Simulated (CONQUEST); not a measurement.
**Single-point calculation at one volume of an equation of state, with input and output: InAs**

InAs (F-43m, 4 atoms in the cell), computed with Kohn-Sham DFT of a periodic cell, PBE, PseudoDojo NC PBE, no spin polarisation (CONQUEST 1.3).

The structure derives from an entry of the Crystallography Open Database. It belongs to a series of runs on one base structure; here: volume scaled by 0.98.

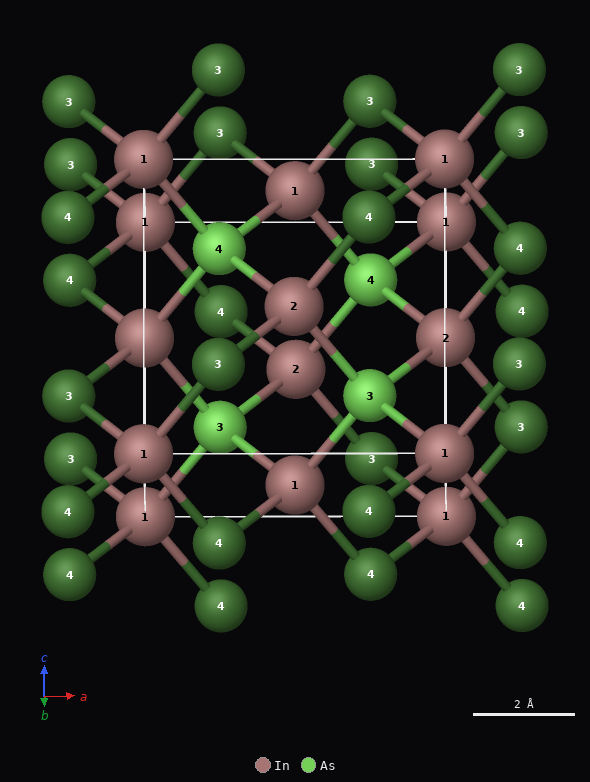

*The structure (ball-and-stick view of the cell 2 times as large as that of the calculation, set on its symmetry axes, seen at an oblique angle; neighbours outside the cell are drawn fainter; atoms are numbered from 1 in the order of the input).*

**Summary**

```json
{"quantity": "outcome", "value": "converged"}
{"quantity": "space group (tolerance 0.01 Å)", "value": "F-43m (216)"}
{"quantity": "electrons treated", "value": "56"}
{"quantity": "free energy", "value": "−9386.7445 eV"}
{"quantity": "Fermi energy", "value": "−4.672 eV"}
{"quantity": "gap on the k-point mesh", "value": "0.28 eV"}
{"quantity": "pressure", "value": "9.36 GPa"}
{"quantity": "largest force (length of the vector)", "value": "under 0.001 eV/Å"}
{"quantity": "hardware", "value": "1 thread of Intel Xeon (Granite Rapids), 16 GiB of memory available, shared host"}
{"quantity": "wall time", "value": "16 s"}
{"quantity": "peak memory", "value": "0.43 GiB"}
```

Points of doubt noted for this run: small atomic basis. The cell is under a pressure of 9.4 GPa at this level, so it is not at its equilibrium volume.

**Input file**
```
IO.Title InAs
IO.Coordinates coords.dat
IO.FractionalAtomicCoords T
IO.Iprint 2
IO.Iprint_init 1
General.NumberOfSpecies 2
General.PseudopotentialType hamann
AtomMove.TypeOfRun static
AtomMove.FullStress T
Grid.PointsAlongX 40
Grid.PointsAlongY 40
Grid.PointsAlongZ 60
DM.SolutionMethod diagon
Diag.MPMesh T
Diag.GammaCentred T
Diag.MPMeshX 6
Diag.MPMeshY 6
Diag.MPMeshZ 5
Diag.kT 0.00183747
minE.SCTolerance 1e-6
SC.MaxIters 100
IO.AtomChargeOutput T
%block ChemicalSpeciesLabel
1 114.820 In
2 74.920 As
%endblock
```

Launch command:
```bash
Conquest
```

**What the program printed**
```
Simulation cell dimensions:     8.0114 a0 x     8.0114 a0 x    11.3298 a0

      Atomic coordinates (a0)
         Atom         X         Y         Z  Species
            1    0.0000    0.0000    0.0000        1
            2    4.0057    4.0057    5.6649        1
            3    0.0000    4.0057    2.8325        2
            4    4.0057    0.0000    8.4974        2

         Monkhorst-Pack mesh:   6 x   6 x   5 gamma-centred
        This calculation includes non-local pseudopotentials,
         with a maximum core radius of      8.41238623

    Job title: InAs
    Job to be run: static calculation

    Ground state search:
      Support functions represented with PAO basis
      1:1 PAO to SF mapping
      Non-spin-polarised electrons
      Solving for the K matrix using diagonalisation
      Using Fermi-Dirac smearing

    Integration grid size:     40 x   40 x   60

    Integration grid spacing:  0.200 a0 x 0.200 a0 x 0.189 a0

    Number of species:  2
    --------------------------------------------------------
    |   #  mass (au)  Charge (e)  SF Rad (a0)  NSF  Label  |
    --------------------------------------------------------
    |   1    114.820      13.000        8.813    9  In     |
    |   2     74.920      15.000        7.210    9  As     |
    --------------------------------------------------------
          SCF tolerance:                 0.00000100
          SCF iterations:               100

    The functional used will be GGA PBE96

           radial cut-off to be used is taken to be max PAO cut-off radius for this species:    8.412386

           greatest ang. mom. for making density from PAOs:  2

           radial cut-off to be used is taken to be max PAO cut-off radius for this species:    6.962356

           greatest ang. mom. for making density from PAOs:  2
    Minimum blocs/proc is     1500. Maximum blocs/proc is     1500
    set_atom_dens: In set_atomic_density, electrons :      56.000000000000
 matrix_size & matrix_size_padH =           36          36

    Screened ion int: energy:    -263.876084254833 Ha

    new_SC_potl: Starting.  Tolerance:  0.10000E-05

    PulayMixSC: Starting Pulay mixing, A_up =  0.500 A_dn =  0.500
    PulayMixSC: Spin non-polarised calculation.
          Harris-Foulkes Energy            :      -344.971895559843688 Ha
          GroundState Energy (E-(1/2)TS)   :      -344.971896110162788 Ha
          Free Energy (E-TS)               :      -344.971896660481889 Ha
          DFT Total Energy                 :      -344.943635052510615 Ha
          Total number of electrons        :        55.999999999997705
    PulayMixSC: Pulay iteration     1 residual:              0.12014E-02
          Harris-Foulkes Energy            :      -344.956977876104588 Ha
          GroundState Energy (E-(1/2)TS)   :      -344.956985146460170 Ha
          Free Energy (E-TS)               :      -344.956992416815694 Ha
          DFT Total Energy                 :      -344.956431387873181 Ha
          Total number of electrons        :        56.000014190370990
    PulayMixSC: Pulay iteration     2 residual:              0.35839E-03
          Harris-Foulkes Energy            :      -344.956557014682176 Ha
          GroundState Energy (E-(1/2)TS)   :      -344.956564941871704 Ha
          Free Energy (E-TS)               :      -344.956572869061233 Ha
          DFT Total Energy                 :      -344.956473374205132 Ha
          Total number of electrons        :        56.000020787763127
    PulayMixSC: Pulay iteration     3 residual:              0.15330E-03
          Harris-Foulkes Energy            :      -344.956480681491371 Ha
          GroundState Energy (E-(1/2)TS)   :      -344.956488918194964 Ha
          Free Energy (E-TS)               :      -344.956497154898614 Ha
          DFT Total Energy                 :      -344.956480355285976 Ha
          Total number of electrons        :        56.000026622662858
    PulayMixSC: Pulay iteration     4 residual:              0.54814E-05
          Harris-Foulkes Energy            :      -344.956480243039721 Ha
          GroundState Energy (E-(1/2)TS)   :      -344.956488459644390 Ha
          Free Energy (E-TS)               :      -344.956496676249003 Ha
          DFT Total Energy                 :      -344.956480242503631 Ha
          Total number of electrons        :        56.000026356633477
    PulayMixSC: Pulay iteration     5 residual:              0.16794E-06
    PulayMixSC: Reached SCF tolerance of  0.16794E-06 after      5 iterations
      | Number of electrons      =        56.000026
      |* band energy as 2Tr[K.H] =       -49.187891069457450 Ha
      |  screened ion-ion energy =      -263.876084254833359 Ha
      |  Ha correction           =         0.448176426673404 Ha
      |  XC correction           =       -32.340675830704598 Ha
      | GS Energy as E-(1/2)TS   =      -344.956488459644390 Ha
      | Free Energy as E-TS      =      -344.956496676249003 Ha
      |* Harris-Foulkes energy   =      -344.956480243039721 Ha
      |* DFT total energy        =      -344.956480242503631 Ha
      |  estimated accuracy      =        -0.000000000536090 Ha

    force: Forces on atoms (Ha/a0)
    force:  Atom   X              Y              Z
    force:     1  -0.0000000000   0.0000000000   0.0000000000
    force:     2   0.0000000000  -0.0000000000  -0.0000000000
    force:     3  -0.0000000000   0.0000000000  -0.0000000000
    force:     4   0.0000000000  -0.0000000000  -0.0000000000

    force: Maximum force :        0.00000000(Ha/a0) on atom         1 in z direction
    force: Force Residual:        0.00000000 Ha/a0
    force: Total stress:         -9.34089678     0.00000000     0.00000000 GPa
                             0.00000000    -9.34089678     0.00000000
                             0.00000000     0.00000000    -9.39565951
    force: Average pressure:      9.35915102 GPa

    force: Finished force
    get_E_and_F: Change in energy during last step of electronic optimisation:  0.43845E-06

    BIBLIOGRAPHY: Please consider citing the following references in the conquest.bib file

    CONQUEST:         Bowler2002pt, Miyazaki2004, Nakata2020
    Basis:            Bowler2019
    DM:               Bowler:2006xr
    Pseudopotentials: Hamann2013, Bowler2019
    XC functional:    Perdew1996
```
